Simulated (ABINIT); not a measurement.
**Single-point calculation, with input and output: SnO**

The run: single-point calculation of SnO (P1, 4 atoms in the cell). Method and program: Kohn-Sham DFT of a periodic cell, PBEsol, PseudoDojo NC SR PBEsol v0.4.1 standard, no spin polarisation (ABINIT 10.8.3).

The structure derives from a Materials Project entry.

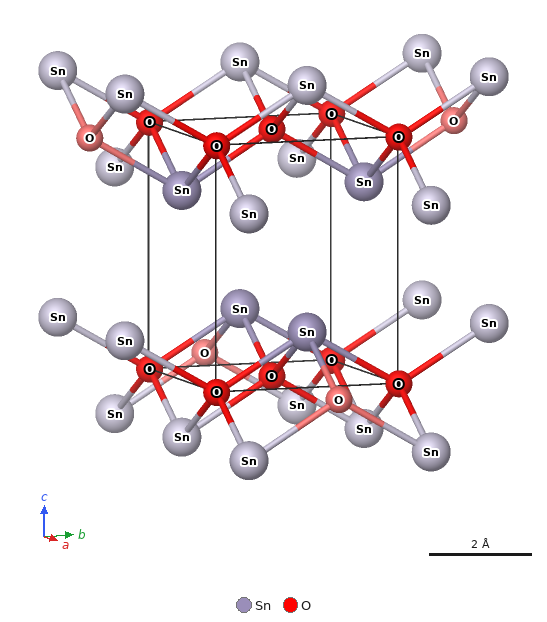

The structure as given in the input (ball-and-stick view of the cell of the calculation, seen slightly off an axis; neighbours outside the cell are drawn fainter). An atom can appear more than once, as a periodic image.

Input
```
# Pseudopotentials
pp_dirpath "./"
pseudos "Sn.upf, O.upf"

# Structure
acell 3*1.0
rprim
     7.2068394886     0.0000000000     0.0000000000
     0.0000000000     7.2068394886     0.0000000000
     0.0000000000     0.0000000000     9.2349277318
ntypat 2
znucl 50 8
natom 4
typat 1 1 2 2
xred
     0.5091850000    -0.0043280000     0.7697660000
     0.0031930000     0.5007510000     0.2249020000
     0.0068460000     0.0034470000    -0.0019050000
     0.4935640000     0.4956290000    -0.0016140000
chkprim 0
chksymtnons 0
tolsym 1.0e-6

# Plane-wave basis
ecut 42.0

# k points
kptopt 1
ngkpt 7 7 6
nshiftk 1
shiftk 0.0 0.0 0.0

# Exchange and correlation
ixc -116133

# Bands and occupations
nband 24
occopt 3
tsmear 0.00183747

# SCF cycle
nstep 100
tolvrs 1.0e-10

# Output
iomode 3
prtwf 0
prtden 0
prteig 0
prtebands 0
```

Hardware: 1 thread of Arm Neoverse V2, 24 GiB of memory available, shared host.

Run as:
```bash
abinit run.abi > log 2>&1
```

The program's output
```
.Version 10.8.3 of ABINIT
 Symmetries : space group P1 (#  1); Bravais aP (primitive triclinic)
================================================================================
 Values of the parameters that define the memory need of the present run
     intxc =       0    ionmov =       0      iscf =       7    lmnmax =       6
     lnmax =       6     mgfft =      54  mpssoang =       3    mqgrid =    3001
     natom =       4  nloc_mem =       1    nspden =       1   nspinor =       1
    nsppol =       1      nsym =       1    n1xccc =    2501    ntypat =       2
    occopt =       3   xclevel =       2
       mpw =        6279          nfft =      109350          nkpt =         148
================================================================================
================================================================================

--------------------------------------------------------------------------------
------------- Echo of variables that govern the present computation ------------
--------------------------------------------------------------------------------
 -outvars: echo values of preprocessed input variables --------
            acell      1.0000000000E+00  1.0000000000E+00  1.0000000000E+00 Bohr
              amu      1.18710000E+02  1.59994000E+01
          chkprim           0
      chksymtnons           0
             ecut      4.20000000E+01 Hartree
                       outvar_i_n : Printing only first  50 k-points.
              ixc     -116133
                       outvar_i_n : Printing only first  50 k-points.
         kptrlatt        7    0    0      0    7    0      0    0    6
          kptrlen      5.04478764E+01
            natom           4
            nband          24
            ngfft          45      45      54
             nkpt         148
            nstep         100
             nsym           1
           ntypat           2
                       prtocc : prtvol=0, do not print more k-points.
           occopt           3
           prtden           0
        prtebands           0
           prteig           0
            prtwf           0
            rprim      7.2068394886E+00  0.0000000000E+00  0.0000000000E+00
                       0.0000000000E+00  7.2068394886E+00  0.0000000000E+00
                       0.0000000000E+00  0.0000000000E+00  9.2349277318E+00
          spgroup           1
           tolsym      1.00000000E-06
           tolvrs      1.00000000E-10
           tsmear      1.83747000E-03 Hartree
            typat      1  1  2  2
                       outvars : Printing only first  50 k-points.
           xangst      1.9418763993E+00 -1.6505672901E-02  3.7617797007E+00
                       1.2177128829E-02  1.9097116938E+00  1.0990765743E+00
                       2.6108557458E-02  1.3145807414E-02 -9.3095698302E-03
                       1.8823026663E+00  1.8901779469E+00 -7.8874780609E-03
            xcart      3.6696145650E+00 -3.1191201307E-02  7.1087333804E+00
                       2.3011438487E-02  3.6088320808E+00  2.0769537167E+00
                       4.9338023139E-02  2.4841975717E-02 -1.7592537329E-02
                       3.5570365254E+00  3.5719186489E+00 -1.4905173359E-02
             xred      5.0918500000E-01 -4.3280000000E-03  7.6976600000E-01
                       3.1930000000E-03  5.0075100000E-01  2.2490200000E-01
                       6.8460000000E-03  3.4470000000E-03 -1.9050000000E-03
                       4.9356400000E-01  4.9562900000E-01 -1.6140000000E-03
            znucl       50.00000    8.00000

================================================================================

 chkinp: Checking input parameters for consistency.

================================================================================
== DATASET  1 ==================================================================

--- !DatasetInfo
iteration_state: {dtset: 1, }
dimensions: {natom: 4, nkpt: 148, mband: 24, nsppol: 1, nspinor: 1, nspden: 1, mpw: 6279, }
cutoff_energies: {ecut:  42.0, pawecutdg:  -1.0, }
electrons: {nelect:   4.00000000E+01, charge:   0.00000000E+00, occopt:   3.00000000E+00, tsmear:   1.83747000E-03, }
meta: {optdriver: 0, ionmov: 0, optcell: 0, iscf: 7, paral_kgb: 0, }
...

 Real(R)+Recip(G) space primitive vectors, cartesian coordinates (Bohr,Bohr^-1):
 R(1)=  7.2068395  0.0000000  0.0000000  G(1)=  0.1387571  0.0000000  0.0000000
 R(2)=  0.0000000  7.2068395  0.0000000  G(2)=  0.0000000  0.1387571  0.0000000
 R(3)=  0.0000000  0.0000000  9.2349277  G(3)=  0.0000000  0.0000000  0.1082846
 Unit cell volume ucvol=  4.7964862E+02 bohr^3
 Angles (23,13,12)=  9.00000000E+01  9.00000000E+01  9.00000000E+01 degrees

 getcut: wavevector=  0.0000  0.0000  0.0000  ngfft=  45  45  54
         ecut(hartree)=     42.000   => boxcut(ratio)=   2.00434

--- Pseudopotential description ------------------------------------------------
- pspini: atom type   1  psp file is ./Sn.upf
12 -116133 2 -1 1628                          pspcod,pspxc,lmax,lloc,mmax
     nproj     2     2     2

- pspini: atom type   2  psp file is ./O.upf
12 -116133 2 -1 936                           pspcod,pspxc,lmax,lloc,mmax
     nproj     2     2     1

   3.09399674E+03                                ecore*ucvol(ha*bohr**3)
--------------------------------------------------------------------------------

================================================================================

--- !BeginCycle
iteration_state: {dtset: 1, }
solver: {iscf: 7, nstep: 100, nline: 4, wfoptalg: 0, }
tolerances: {tolvrs: 1.00E-10, }
...

     iter   Etot(hartree)      deltaE(h)  residm     vres2
 ETOT  1  -189.48449174530    -1.895E+02 3.184E-01 1.372E+03
 ETOT  2  -189.72069311663    -2.362E-01 7.806E-02 2.454E+03
 ETOT  3  -190.24457355301    -5.239E-01 1.374E-02 9.304E+01
 ETOT  4  -190.25159522021    -7.022E-03 4.089E-03 5.041E+01
 ETOT  5  -190.25442843789    -2.833E-03 1.351E-03 1.335E+01
 ETOT  6  -190.25627671773    -1.848E-03 9.169E-04 1.188E+00
 ETOT  7  -190.25652791068    -2.512E-04 3.603E-04 2.812E-02
 ETOT  8  -190.25653582377    -7.913E-06 1.067E-03 6.740E-04
 ETOT  9  -190.25653576890     5.487E-08 2.589E-04 8.847E-04
 ETOT 10  -190.25653599349    -2.246E-07 6.474E-04 8.734E-05
 ETOT 11  -190.25653601650    -2.301E-08 1.056E-04 1.281E-07
 ETOT 12  -190.25653601652    -2.436E-11 2.429E-04 2.387E-08
 ETOT 13  -190.25653601652    -2.018E-12 4.623E-05 1.043E-09
 ETOT 14  -190.25653601652     2.842E-13 7.453E-05 9.318E-11

 At SCF step   14       vres2   =  9.32E-11 < tolvrs=  1.00E-10 =>converged.

 Cartesian components of stress tensor (hartree/bohr^3)
  sigma(1 1)= -8.40390968E-05  sigma(3 2)= -1.00498807E-07
  sigma(2 2)= -7.99947452E-05  sigma(3 1)=  5.78323959E-06
  sigma(3 3)= -9.63846910E-05  sigma(2 1)= -1.18308364E-06

--- !ResultsGS
iteration_state: {dtset: 1, }
comment   : Summary of ground state results
lattice_vectors:
- [  7.2068395,   0.0000000,   0.0000000, ]
- [  0.0000000,   7.2068395,   0.0000000, ]
- [  0.0000000,   0.0000000,   9.2349277, ]
lattice_lengths: [   7.20684,    7.20684,    9.23493, ]
lattice_angles: [ 90.000,  90.000,  90.000, ] # degrees, (23, 13, 12)
lattice_volume:   4.7964862E+02
convergence: {deltae:  2.842E-13, res2:  9.318E-11, residm:  7.453E-05, diffor: null, }
etotal    :  -1.90256536E+02
entropy   :   0.00000000E+00
fermie    :   2.10732844E-01
cartesian_stress_tensor: # hartree/bohr^3
- [ -8.40390968E-05,  -1.18308364E-06,   5.78323959E-06, ]
- [ -1.18308364E-06,  -7.99947452E-05,  -1.00498807E-07, ]
- [  5.78323959E-06,  -1.00498807E-07,  -9.63846910E-05, ]
pressure_GPa:   2.5539E+00
xred      :
- [  5.0918E-01,  -4.3280E-03,   7.6977E-01, Sn]
- [  3.1930E-03,   5.0075E-01,   2.2490E-01, Sn]
- [  6.8460E-03,   3.4470E-03,  -1.9050E-03,  O]
- [  4.9356E-01,   4.9563E-01,  -1.6140E-03,  O]
cartesian_forces: # hartree/bohr
- [ -2.15387740E-03,   9.43607813E-04,  -1.63872637E-02, ]
- [ -1.95512476E-03,  -1.55136628E-05,   1.80564942E-02, ]
- [ -3.62824137E-03,  -3.61876489E-03,  -5.38488947E-04, ]
- [  7.73724352E-03,   2.69067074E-03,  -1.13074155E-03, ]
force_length_stats: {min:   5.15262701E-03, max:   1.81620411E-02, mean:   1.20348007E-02, }
...

 Integrated electronic density in atomic spheres:
 ------------------------------------------------
 Atom  Sphere_radius  Integrated_density
    1        2.00000         10.52359459
    2        2.00000         10.51722534
    3        2.00000          6.20902054
    4        2.00000          6.21064999
================================================================================

 ----iterations are completed or convergence reached----

 Mean square residual over all n,k,spin=   78.976E-09; max=  74.525E-06
 reduced coordinates (array xred) for    4 atoms
       0.509185000000     -0.004328000000      0.769766000000
       0.003193000000      0.500751000000      0.224902000000
       0.006846000000      0.003447000000     -0.001905000000
       0.493564000000      0.495629000000     -0.001614000000
 rms dE/dt=  6.8421E-02; max dE/dt=  1.5129E-01; dE/dt below (all hartree)
    1       0.015557782440     -0.006767852113      0.151285561186
    2       0.014125404064      0.000144382413     -0.166800053381
    3       0.026183286922      0.026112435652      0.004923271931
    4      -0.055725938411     -0.019358654210      0.010392681931

 cartesian coordinates (angstrom) at end:
    1      1.94187639927981    -0.01650567290098     3.76177970073938
    2      0.01217712882921     1.90971169381613     1.09907657425203
    3      0.02610855745843     0.01314580741443    -0.00930956983019
    4      1.88230266628856     1.89017794691252    -0.00788747806086

 cartesian forces (hartree/bohr) at end:
    1     -0.00215387739812     0.00094360781298    -0.01638726367600
    2     -0.00195512475784    -0.00001551366283     0.01805649417525
    3     -0.00362824136850    -0.00361876489097    -0.00053848894748
    4      0.00773724352446     0.00269067074082    -0.00113074155177
 frms,max,avg= 7.6314291E-03 1.8056494E-02  -4.875E-06 -4.520E-06  5.375E-06 h/b

 cartesian forces (eV/Angstrom) at end:
    1     -0.11075682897698     0.04852226466302    -0.84266697907100
    2     -0.10053655729027    -0.00079774461733     0.92850226249524
    3     -0.18657167259788    -0.18608437253049    -0.02769021501127
    4      0.39786505886513     0.13835985248479    -0.05814506841296
 frms,max,avg= 3.9242386E-01 9.2850226E-01  -2.507E-04 -2.324E-04  2.764E-04 e/A
 length scales=  1.000000000000  1.000000000000  1.000000000000 bohr
              =  0.529177210544  0.529177210544  0.529177210544 angstroms
 Fermi (or HOMO) energy (hartree) =   0.21073   Average Vxc (hartree)=  -0.38887
 Eigenvalues (hartree) for nkpt= 148  k points:
 kpt#   1, nband= 24, wtk=  0.00340, kpt=  0.0000  0.0000  0.0000 (reduced coord)
  -0.60670   -0.58886   -0.58874   -0.58787   -0.58670   -0.58624   -0.58531   -0.58397
  -0.58373   -0.58369   -0.54475   -0.44101   -0.08405   -0.03895   -0.03745   -0.03275
   0.07011    0.07683    0.07744    0.19881    0.27084    0.34716    0.38223    0.38276
      occupation numbers for kpt#   1
   2.00000    2.00000    2.00000    2.00000    2.00000    2.00000    2.00000    2.00000
   2.00000    2.00000    2.00000    2.00000    2.00000    2.00000    2.00000    2.00000
   2.00000    2.00000    2.00000    1.99697    0.00000    0.00000    0.00000    0.00000
 prteigrs : prtvol=0 or 1, do not print more k-points.

--- !EnergyTerms
iteration_state     : {dtset: 1, }
comment             : Components of total free energy in Hartree
kinetic             :  1.16314202943028E+02
hartree             :  4.99352725910919E+01
xc                  : -5.19378551054347E+01
Ewald energy        : -1.15889918414429E+02
psp_core            :  6.45054860593354E+00
local_psp           : -1.45359086721123E+02
non_local_psp       : -4.97696970988015E+01
internal            : -1.90256533199735E+02
'-kT*entropy'       : -2.81678764434033E-06
total_energy        : -1.90256536016523E+02
total_energy_eV     : -5.17714408736799E+03
band_energy         : -1.33853863580103E+01
...

 Cartesian components of stress tensor (hartree/bohr^3)
  sigma(1 1)= -8.40390968E-05  sigma(3 2)= -1.00498807E-07
  sigma(2 2)= -7.99947452E-05  sigma(3 1)=  5.78323959E-06
  sigma(3 3)= -9.63846910E-05  sigma(2 1)= -1.18308364E-06

-Cartesian components of stress tensor (GPa)         [Pressure=  2.5539E+00 GPa]
- sigma(1 1)= -2.47251559E+00  sigma(3 2)= -2.95677699E-03
- sigma(2 2)= -2.35352666E+00  sigma(3 1)=  1.70148783E-01
- sigma(3 3)= -2.83573551E+00  sigma(2 1)= -3.48075224E-02

== END DATASET(S) ==============================================================
================================================================================

 -outvars: echo values of variables after computation  --------
            acell      1.0000000000E+00  1.0000000000E+00  1.0000000000E+00 Bohr
           etotal     -1.9025653602E+02
            fcart     -2.1538773981E-03  9.4360781298E-04 -1.6387263676E-02
                      -1.9551247578E-03 -1.5513662829E-05  1.8056494175E-02
                      -3.6282413685E-03 -3.6187648910E-03 -5.3848894748E-04
                       7.7372435245E-03  2.6906707408E-03 -1.1307415518E-03
            rprim      7.2068394886E+00  0.0000000000E+00  0.0000000000E+00
                       0.0000000000E+00  7.2068394886E+00  0.0000000000E+00
                       0.0000000000E+00  0.0000000000E+00  9.2349277318E+00
           strten     -8.4039096761E-05 -7.9994745156E-05 -9.6384690994E-05
                      -1.0049880706E-07  5.7832395924E-06 -1.1830836400E-06
           xangst      1.9418763993E+00 -1.6505672901E-02  3.7617797007E+00
                       1.2177128829E-02  1.9097116938E+00  1.0990765743E+00
                       2.6108557458E-02  1.3145807414E-02 -9.3095698302E-03
                       1.8823026663E+00  1.8901779469E+00 -7.8874780609E-03
             xred      5.0918500000E-01 -4.3280000000E-03  7.6976600000E-01
                       3.1930000000E-03  5.0075100000E-01  2.2490200000E-01
                       6.8460000000E-03  3.4470000000E-03 -1.9050000000E-03
                       4.9356400000E-01  4.9562900000E-01 -1.6140000000E-03
 Calculation completed.
```

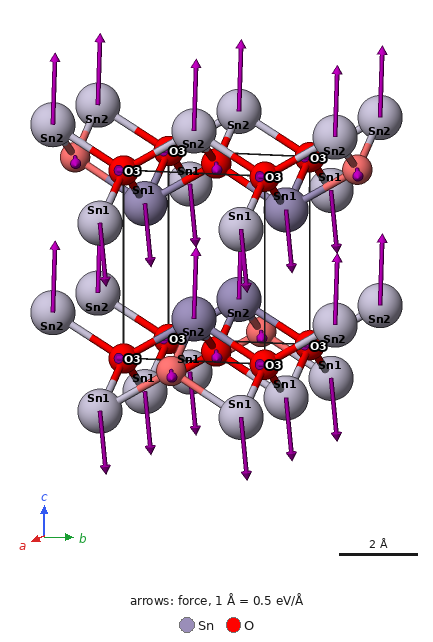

Forces on the atoms as pink arrows (ball-and-stick view of the cell of the calculation, seen slightly off an axis; neighbours outside the cell are drawn fainter; atoms are numbered from 1 in the order of the input). The largest act on Sn2 (0.93 eV/Å); Sn1 (0.85 eV/Å); O4 (0.43 eV/Å). The geometry is not a stationary point of this energy.

Key numbers

- outcome: converged
- space group (tolerance 0.01 Å): P1 (1)
- electrons treated: 40
- free energy: −5177.1441 eV
- Fermi energy: 5.734 eV
- gap on the k-point mesh: 0.58 eV
- pressure: 2.55 GPa
- largest force (length of the vector): 0.934 eV/Å
- wall time: 15 min
- peak memory: 0.42 GiB
